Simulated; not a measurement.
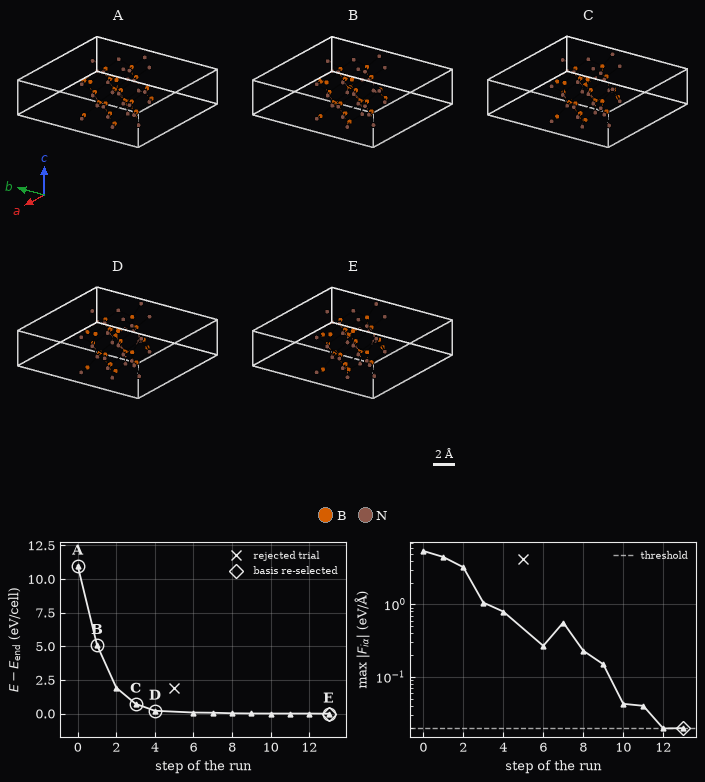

Frames of a relaxation of a wire of composition BN, marked on the history of the run. Style: ball-and-stick. Shown: the cell of the calculation, with the vacuum cut short (origin shifted), from a free direction.

Case: wire along [0 0 1], 28 atoms a period.

Computed with DFT PBE, scalar-relativistic, plane waves, PAW.

Input file:
```yaml
crystal:
  lattice:
    - [15.3, 0.0, 0.0]
    - [0.0, 16.5, 0.0]
    - [0.0, 0.0, 3.6246970252]
  atoms:
    - { symbol: B, position: [0.3519323111, 0.5, 0.0], spin: 0.3 }
    - { symbol: B, position: [0.5888406134, 0.5, 0.0], spin: 0.3 }
    - { symbol: "N", position: [0.4111593866, 0.3352410443, 0.25], spin: 0.3 }
    - { symbol: "N", position: [0.4111593866, 0.5549196519, 0.25], spin: 0.3 }
    - { symbol: "N", position: [0.6480676889, 0.3352410443, 0.25], spin: 0.3 }
    - { symbol: "N", position: [0.6480676889, 0.5549196519, 0.25], spin: 0.3 }
    - { symbol: B, position: [0.3519323111, 0.3901606962, 0.5], spin: 0.3 }
    - { symbol: B, position: [0.3519323111, 0.6098393038, 0.5], spin: 0.3 }
    - { symbol: B, position: [0.5888406134, 0.3901606962, 0.5], spin: 0.3 }
    - { symbol: B, position: [0.5888406134, 0.6098393038, 0.5], spin: 0.3 }
    - { symbol: "N", position: [0.4111593866, 0.4450803481, 0.75], spin: 0.3 }
    - { symbol: "N", position: [0.4111593866, 0.6647589557, 0.75], spin: 0.3 }
    - { symbol: "N", position: [0.6480676889, 0.4450803481, 0.75], spin: 0.3 }
    - { symbol: "N", position: [0.6480676889, 0.6647589557, 0.75], spin: 0.3 }
    - { symbol: B, position: [0.4703864622, 0.2803213924, 0.5], spin: 0.3 }
    - { symbol: B, position: [0.4703864622, 0.5, 0.5], spin: 0.3 }
    - { symbol: B, position: [0.4703864622, 0.7196786076, 0.5], spin: 0.3 }
    - { symbol: B, position: [0.7072947645, 0.5, 0.5], spin: 0.3 }
    - { symbol: "N", position: [0.2927052355, 0.5549196519, 0.75], spin: 0.3 }
    - { symbol: "N", position: [0.5296135378, 0.3352410443, 0.75], spin: 0.3 }
    - { symbol: "N", position: [0.5296135378, 0.5549196519, 0.75], spin: 0.3 }
    - { symbol: B, position: [0.4703864622, 0.3901606962, 0.0], spin: 0.3 }
    - { symbol: B, position: [0.4703864622, 0.6098393038, 0.0], spin: 0.3 }
    - { symbol: B, position: [0.7072947645, 0.3901606962, 0.0], spin: 0.3 }
    - { symbol: B, position: [0.7072947645, 0.6098393038, 0.0], spin: 0.3 }
    - { symbol: "N", position: [0.2927052355, 0.4450803481, 0.25], spin: 0.3 }
    - { symbol: "N", position: [0.5296135378, 0.4450803481, 0.25], spin: 0.3 }
    - { symbol: "N", position: [0.5296135378, 0.6647589557, 0.25], spin: 0.3 }
basis:
  ecutwfc: 420
kpoints:
  mp_grid: { grid: [1, 1, 9] }
hamiltonian:
  xc: pbe
scf:
  occupations: { method: gaussian, width: 0.05 }
  lower_state_search: "off"
output:
  forces: true
  stress: true
  eigenvalues: true
  populations: true
  write_density: true
  write_potential: true
  elf: true
  volumetric_format: npy
magnetization:
  spin_polarized: true
relax:
  adjacent_minimum: "off"
  f_tol: 0.02
  max_steps: 45
  cell: { fix: [a, b, alpha, beta, gamma], stress_tol: 0.03 }
```

Command:
```bash
dft run input.yaml --threads 4 --pin off --max-ram 11264MiB --backend cpu --events-out ev --progress --plain --runs-dir out
```

Describe the path.

After 11 accepted moves (13 points after the start) the energy has fallen by 10.992 eV per cell of the calculation. Largest force component: 5.5 eV/Å at the start, 0.02 eV/Å at the end. The line search rejected the trial step at point 5 of the run, counted from 0. At 1 point the geometry stayed and the basis and grid were re-selected for the new cell (energy shift of 8.8 meV per cell of the calculation at most each time). The largest moves relative to the structure's centre, 0.54 Å, are those of B15 and B17. By element the largest moves are B 0.54 Å, N 0.52 Å. Along the periodic axis the drawn cell goes c 3.625 → 3.654 Å (+0.8 %). Some distances before and after: N19–N26 2.563 → 1.546 Å, B18–B24 2.563 → 2.119 Å, B10–B25 2.563 → 2.171 Å, B15–B22 2.563 → 2.204 Å. Bond angles that change, for instance: N3–B15–N20 109.5° → 149.3°, N12–B8–N19 109.5° → 130.3°, N5–B24–N13 109.5° → 126.3°. The program noted that the starting moments weren't kept. The run took 13 min on 4 threads of Arm Neoverse V2, on a shared host, peak memory 2.3 GiB. Energy changes below include the shifts from bases selected anew. From step 0 to 1: B atoms move most (0.19 Å), energy −5.897 eV per cell of the calculation. From step 1 to 3: B atoms move most (0.34 Å), energy −4.364 eV per cell of the calculation. From step 3 to 4: N atoms move most (0.20 Å), energy −0.517 eV per cell of the calculation. From step 4 to 13: B atoms move most (0.23 Å), energy −0.214 eV per cell of the calculation.

```csv
step,"E − E(0), meV/atom","largest force component, eV/Å",note
0,0.00,5.4659,
1,-210.59,4.5144,
2,-323.87,3.2612,
3,-366.46,1.0612,
4,-384.94,0.7976,
5,-325.24,4.2911,rejected
6,-389.58,0.2686,
7,-390.11,0.5625,
8,-391.56,0.2300,
9,-392.09,0.1496,
10,-392.26,0.0426,
11,-392.27,0.0400,
12,-392.28,0.0195,
13,-392.59,0.0197,"same geometry, new basis"
```
